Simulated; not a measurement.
Field-gradient calculation, with input and output: Cu$_{2}$O

- system: Cu$_{2}$O (Pn-3m, 6 atoms in the cell)
- method: DFT PBE, scalar-relativistic, plane waves, PAW, no spin polarisation

The structure derives from an entry of the Crystallography Open Database. Figures and captions count atoms from 1; the log counts them from 0 in places.

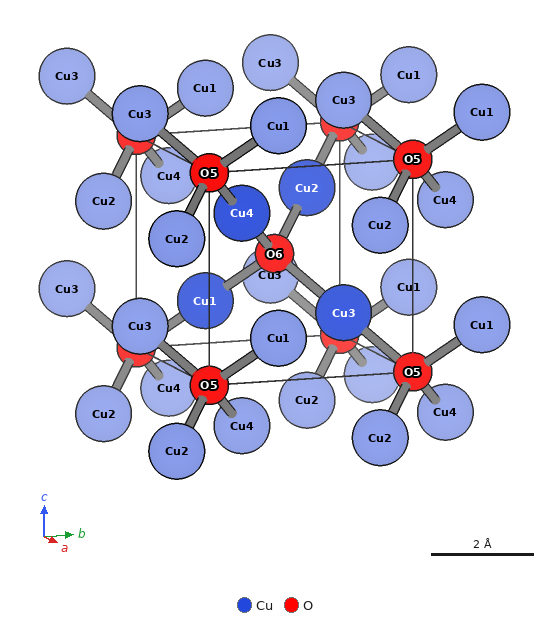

Figure 1. The structure as given in the input (ball-and-stick view of the cell of the calculation, seen slightly off an axis; neighbours outside the cell are drawn fainter; atoms are numbered from 1 in the order of the input).

Results in brief:

| quantity | value |
| --- | --- |
| outcome | converged |
| space group (tolerance 0.01 Å) | Pn-3m (224) |
| electrons treated | 88 |
| free energy | −27632.9712 eV |
| Fermi energy | 11.267 eV |
| gap on the k-point mesh | 0.53 eV |
| pressure | 3.20 GPa |
| field gradient V_zz (10²¹ V/m²) | Cu −5.30, Cu −5.30, Cu −5.30, Cu −5.30, O 0.0000, O 0.0000 |
| largest force (length of the vector) | under 0.001 eV/Å |
| hardware | 1 thread of Intel Xeon @ 2.70GHz, 189 GiB of memory available, shared host |
| wall time | 10 s |
| peak memory | 0.45 GiB |

Input file:
```yaml
crystal:
  lattice:
    - [4.26, 0.0, 0.0]
    - [0.0, 4.26, 0.0]
    - [0.0, 0.0, 4.26]
  atoms:
    - { symbol: Cu, position: [0.25, 0.25, 0.25] }
    - { symbol: Cu, position: [0.25, 0.75, 0.75] }
    - { symbol: Cu, position: [0.75, 0.75, 0.25] }
    - { symbol: Cu, position: [0.75, 0.25, 0.75] }
    - { symbol: O, position: [0.0, 0.0, 0.0] }
    - { symbol: O, position: [0.5, 0.5, 0.5] }
basis:
  ecutwfc: 420
  ecutrho_ratio: 4
kpoints:
  mp_grid: { grid: [8, 8, 8] }
hamiltonian:
  xc: pbe
scf:
  occupations: { method: gaussian, width: 0.05 }
output:
  forces: true
  stress: true
  eigenvalues: true
  populations: true
  efg:
    contact_densities: true
    quadrupole_moments_barn: { Cu: -0.22, O: -0.02558 }
```

Run as:
```bash
dft run input.yaml --threads 1 --pin off --max-ram 2560MiB --backend cpu --events-out ev --progress --plain --runs-dir out
```

Output:
```
Engine: dft, x86_64-unknown-linux-gnu
Pseudopotentials: kind: paw
Pseudopotential: Cu, paw, valence charge 19, recommended cutoff 420 eV (normal), Cu.paw
Pseudopotential: O, paw, valence charge 6, recommended cutoff 420 eV (normal), O.paw
Functional definition: PBE
  parameter kappa = 0.804
  parameter beta = 0.06672455060314922
  exchange = pbe_x(kappa = kappa, mu = beta*pi^2/3)
  correlation = pbe_c(beta = beta)
Crystal: 6 atoms, lattice volume = 77.309 Å³
Basis set: ecut = 420 eV, 1503 PW (Γ), exchange–correlation on 60×60×60 points (8 copies of the dense FFT grid, shifted against one another)
Bands: 53, of which v1, the nominal top of the filled ones, is band 44 counted from 1 (43 counted from 0)
Symmetry: 48 space group operations
Space group: Pn-3m (ITA 224), of the structure as read, at distance tolerance 4.3e-5 Å
k-points: 35 of 512
Non-local potential: Cu, projectors of the file, l = 0: 3, l = 1: 2, l = 2: 3, l = 3: 1
Non-local potential: O, projectors of the file, l = 0: 2, l = 1: 2, l = 2: 1
PAW form: soft (Blöchl's): semilocal exchange-correlation on the pseudo side does not see the compensation charge
PAW one-centre angular grid: Cu, 590 points (default); XC on 64 Gauss nodes
PAW one-centre angular grid: O, 110 points (default); XC on 64 Gauss nodes
Initial density: superposition of atomic densities (neutral atoms: chi_scale 0, normalization atom), corrected by the library's trained network
Initial wavefunctions: pseudopotential atomic-orbital guess
Functional: x = pbe(κ = 0.804, μ = 0.2195149727645171), c = pbe(β = 0.06672455060314922)
SCF iter   1: F=—  HF=-27632.970688 eV  |F-HF|=—  |Δ(HF+E_count)|=         —  Δρ=1.60e-3  dr2=1.11e-3  ethr=1.77e-3  ⟨swp⟩=6.1  Hψ=6781  notcnv=0  defer=5
preconditioner: auto → Resta (q_TF=auto, 2.788 Å⁻¹)  ε∞=11.0  [insulator: Δε(μ)=0.536 eV  Ē_g=10.015 eV  σ=0.050 eV  W_gap=1.00  n_scr=26 (ndim 8)  ℏωp=31.6 eV  f_vac=0.023  D(μ)=0.00/eV (n_scr^D=0)  ε∞_Penn≈11.0]
SCF iter   2: F=—  HF=-27632.971178 eV  |F-HF|=—  |Δ(HF+E_count)|=   4.90e-4  Δρ=6.59e-4  dr2=2.17e-4  ethr=1.26e-6  ⟨swp⟩=3.0  Hψ=3476  notcnv=0  defer=14
SCF iter   3: F=—  HF=-27632.971370 eV  |F-HF|=—  |Δ(HF+E_count)|=   1.91e-4  Δρ=7.81e-4  dr2=2.85e-4  ethr=2.47e-7  ⟨swp⟩=2.0  Hψ=3177  notcnv=0  defer=14
SCF iter   4: F=—  HF=-27632.971376 eV  |F-HF|=—  |Δ(HF+E_count)|=   6.72e-6  Δρ=1.59e-4  dr2=1.61e-5  ethr=2.47e-7  ⟨swp⟩=2.0  Hψ=2454  notcnv=0  defer=14
SCF iter   5: F=—  HF=-27632.971199 eV  |F-HF|=—  |Δ(HF+E_count)|=   1.77e-4  Δρ=9.04e-5  dr2=4.67e-6  ethr=1.82e-8  ⟨swp⟩=2.0  Hψ=2658  notcnv=0  defer=14
SCF iter   6: F=—  HF=-27632.971199 eV  |F-HF|=—  |Δ(HF+E_count)|=   2.67e-7  Δρ=2.54e-5  dr2=3.44e-7  ethr=5.31e-9  ⟨swp⟩=2.0  Hψ=2577  notcnv=0  defer=14
SCF iter   7: F=—  HF=-27632.971199 eV  |F-HF|=—  |Δ(HF+E_count)|=   6.68e-9  Δρ=1.72e-5  dr2=1.15e-7  ethr=1.14e-10  ⟨swp⟩=7.6  Hψ=7323  notcnv=0
SCF iter   8: F=-27632.971199 eV  HF=-27632.971199 eV  |F-HF|=1.31e-9  |Δ(HF+E_count)|=   1.54e-8  Δρ=5.62e-6  dr2=1.31e-8  ethr=1.14e-10  ⟨swp⟩=3.9  Hψ=5576  notcnv=0
SCF 1 converged in 8 iterations: F = -27632.971199 eV  dr2 = 1.31e-8
  greatest PAW one-centre occupation: 1.000 electrons in one spin orbital (limit 2), on the Cu atom at site 3 (counted from 0), in its partial waves of l = 0
```

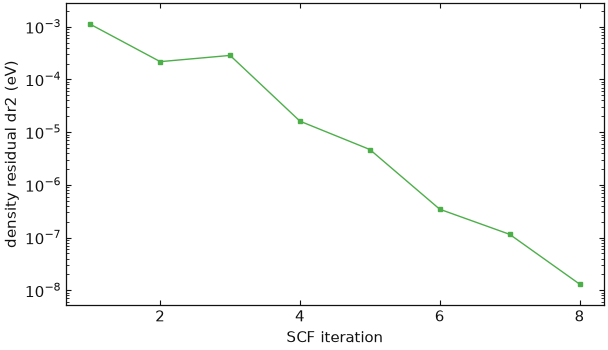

Figure 2. Convergence of the self-consistent field: density residual dr2 against the SCF iteration. The residual falls almost steadily, with no more than small rises.

```
SCF converged after 8 iterations
Free energy (F): -27632.971199 eV
Harris-Foulkes:  -27632.971199 eV  (|F-HF|=1.31e-9)
Internal energy: -27632.971199 eV  (E = F + TS)
E sigma→0 (E₀):  -27632.971199 eV
Fermi energy:    11.267390 eV
--- Per-component energies (eV) ---
  E_band       = -1830.522095
  E_kinetic    = 1544.892862
  E_local      = -19739.397990  (includes V_loc(G=0)·N_el)
  E_nonlocal   = 1675.937698
  E_hartree    = 8615.883564
  E_xc         = -498.752247
  E_vxc        = -641.147134  (∫ρ·V_xc dr)
  E_paw        = -6981.282001  (= ΣΔE_a)
  E_vpaw       = -1902.596292  (= ΣTr[D̂ρ^β])
  E_aug_tail   = 0.006066  (compensation charges beyond the density's cutoff)
  E_ewald      = -12250.259150
  E_smearing   = -0.000000  (= −TS)
  E_closure    = -0.000000  (closes the sum)
  Σ components = -27632.971199   (vs F -27632.971199, Δ=0.00e0)
--- Forces (eV/Å), atoms counted from 1 ---
  atom   1  Cu     0.00000000    -0.00000000     0.00000000
  atom   2  Cu     0.00000000    -0.00000000     0.00000000
  atom   3  Cu     0.00000000    -0.00000000    -0.00000000
  atom   4  Cu     0.00000000    -0.00000000     0.00000000
  atom   5  O      0.00000000     0.00000000    -0.00000000
  atom   6  O      0.00000000     0.00000000     0.00000000
  max |Σ_I F_I| component: 2.31e-18 eV/Å
--- Stress (GPa, compression-positive) ---
        3.197290       0.000000       0.000000
        0.000000       3.197290       0.000000
        0.000000       0.000000       3.197290
  P = ⅓ Tr σ = 3.1973 GPa (31.973 kbar)
--- PAW observables at the nuclei: V_zz in 10²¹ V/m², potentials from the cell's mean, atoms counted from 1 ---
  atom   1  Cu V_zz =    -5.299134   η = 0.0000   by run symmetry: allowed   C_q = +28.1891 MHz
            electrostatic potential = -3756.655579 V   contact ρ = 147557.312304 e/Å³
  atom   2  Cu V_zz =    -5.299134   η = 0.0000   by run symmetry: allowed   C_q = +28.1891 MHz
            electrostatic potential = -3756.655579 V   contact ρ = 147557.312304 e/Å³
  atom   3  Cu V_zz =    -5.299134   η = 0.0000   by run symmetry: allowed   C_q = +28.1891 MHz
            electrostatic potential = -3756.655579 V   contact ρ = 147557.312304 e/Å³
  atom   4  Cu V_zz =    -5.299134   η = 0.0000   by run symmetry: allowed   C_q = +28.1891 MHz
            electrostatic potential = -3756.655579 V   contact ρ = 147557.312304 e/Å³
  atom   5  O  V_zz =    +0.000000   η = 0.0000   by run symmetry: forbidden   C_q = -0.0000 MHz
            electrostatic potential = -623.227362 V   contact ρ = 2155.865685 e/Å³
  atom   6  O  V_zz =    +0.000000   η = 0.0000   by run symmetry: forbidden   C_q = -0.0000 MHz
            electrostatic potential = -623.227362 V   contact ρ = 2155.865685 e/Å³
--- Band table (eV; the first three rows and the last of 35) ---
  k-point 0: bands = ["-101.0685", "-101.0672", "-101.0672", "-101.0672", "-58.6280", "-58.6137", "-58.6137", "-58.6137", "-58.3886", "-58.3886", "-58.3810", "-58.3810", "-58.3810", "-58.3775", "-58.3775", "-58.3775", "-9.2108", "-8.4601", "3.7038", "3.7038", "3.7038", "6.0988", "6.1471", "6.1471", "6.1471", "7.9750", "7.9750", "8.1034", "8.1034", "8.1034", "8.9868", "8.9868", "9.1003", "9.1003", "9.1003", "9.2405", "9.2405", "9.2405", "9.4434", "9.4434", "9.4434", "10.9979", "10.9979", "10.9979", "11.5318", "12.2115", "12.2115", "18.9100", "18.9100", "18.9100", "20.2743", "20.2743", "20.2743"]
  k-point 1: bands = ["-101.0685", "-101.0672", "-101.0671", "-101.0671", "-58.6274", "-58.6142", "-58.6137", "-58.6137", "-58.3883", "-58.3882", "-58.3812", "-58.3808", "-58.3808", "-58.3780", "-58.3776", "-58.3776", "-9.1818", "-8.4881", "3.7425", "3.7621", "3.7621", "5.7045", "5.9928", "5.9928", "6.4575", "8.0025", "8.0713", "8.1056", "8.2206", "8.2206", "8.9796", "8.9979", "9.0669", "9.1281", "9.1281", "9.1974", "9.2673", "9.2673", "9.3501", "9.4280", "9.4280", "10.4082", "10.9591", "10.9591", "11.6679", "12.4656", "12.8412", "18.5814", "18.8333", "18.8333", "19.4289", "19.9096", "19.9096"]
  k-point 2: bands = ["-101.0684", "-101.0674", "-101.0672", "-101.0672", "-58.6259", "-58.6158", "-58.6137", "-58.6137", "-58.3875", "-58.3870", "-58.3821", "-58.3806", "-58.3806", "-58.3792", "-58.3779", "-58.3779", "-9.0996", "-8.5682", "3.8621", "3.9280", "3.9280", "5.2283", "5.6386", "5.6386", "6.7756", "8.0844", "8.0860", "8.2739", "8.4600", "8.4600", "8.9595", "8.9671", "8.9821", "9.0297", "9.1291", "9.1291", "9.2540", "9.3580", "9.3580", "9.4471", "9.4471", "9.6312", "10.8483", "10.8483", "12.0566", "13.1299", "13.5785", "17.9676", "18.3429", "18.6485", "18.6485", "19.2789", "19.2789"]
  k-point 34: bands = ["-101.0676", "-101.0674", "-101.0674", "-101.0674", "-58.6285", "-58.6135", "-58.6135", "-58.6135", "-58.3878", "-58.3878", "-58.3878", "-58.3780", "-58.3780", "-58.3778", "-58.3778", "-58.3778", "-9.0309", "-8.5380", "3.8004", "3.8004", "3.8004", "5.2649", "5.2649", "5.2649", "7.7604", "7.7604", "7.7604", "8.4749", "8.4749", "8.7102", "8.7102", "8.7102", "9.0554", "9.0554", "9.0554", "9.2527", "9.2527", "9.2527", "9.3897", "9.3897", "10.0122", "10.4294", "10.4294", "10.4294", "13.4224", "13.4224", "13.4224", "15.8715", "15.8715", "15.8715", "18.0570", "18.6621", "24.8678"]
--- Löwdin populations: 6 sites ---
  site symbol       q [e]
     0     Cu     18.4429
     1     Cu     18.4429
     2     Cu     18.4429
     3     Cu     18.4429
     4      O      6.9320
     5      O      6.9320
  spilling = 0.004140 (of n_electrons = 88.000000)
```

File populations.tsv:
```
# site	symbol	l	j	q
# orbitals = lowdin
# n_electrons = 88.000000
# spilling = 0.004140
0	Cu	0_3S	-	1.997566
0	Cu	0_4S	-	0.787461
0	Cu	1_3P	-	5.998813
0	Cu	2_3D	-	9.659078
1	Cu	0_3S	-	1.997566
1	Cu	0_4S	-	0.787461
1	Cu	1_3P	-	5.998813
1	Cu	2_3D	-	9.659078
2	Cu	0_3S	-	1.997566
2	Cu	0_4S	-	0.787461
2	Cu	1_3P	-	5.998813
2	Cu	2_3D	-	9.659078
3	Cu	0_3S	-	1.997566
3	Cu	0_4S	-	0.787461
3	Cu	1_3P	-	5.998813
3	Cu	2_3D	-	9.659078
4	O	0_2S	-	1.771663
4	O	1_2P	-	5.160350
5	O	0_2S	-	1.771663
5	O	1_2P	-	5.160350
```
